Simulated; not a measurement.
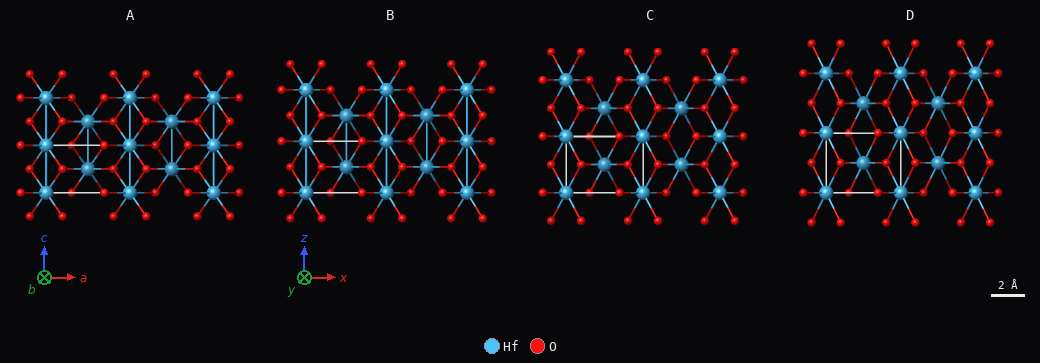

A scan of solid HfO2 (P4_2/mnm) along one coordinate. x, y and z are the Cartesian axes of the input. Style: ball-and-stick. Shown: the cell of the calculation, repeated 2 × 1 × 2 with one cell outlined, along the b axis.

The calculation used DFT r2SCAN, scalar-relativistic, plane waves, PAW. Set-up: plane-wave cutoff 500 eV; k-point mesh 6 × 6 × 8; occupations gaussian; smearing width 0.05 eV; no spin polarisation. Energies (free energies at the smearing named) are counted from the relaxed crystal.

What is being scanned?

The ratio of the cell's length along z to its lengths across, counted as 1 for the reference, is changed at fixed volume (a c/a path), with the atoms kept at their fractional coordinates. In the frames the relative ratio is 0.85 (A), 0.96 (B), 1.10 (C), 1.20 (D). Their energies are 225.2 meV/atom, 13.4 meV/atom, 67.9 meV/atom, 238.2 meV/atom.

Time and hardware: 6 of the runs behind this (r2SCAN single point; inputs of 6 atoms) took 27 to 38 s of wall time each (median 29 s), on one thread of Intel Xeon Platinum 8259CL (Skylake/Cascade Lake). The hosts were shared with other jobs. The program was a development build.
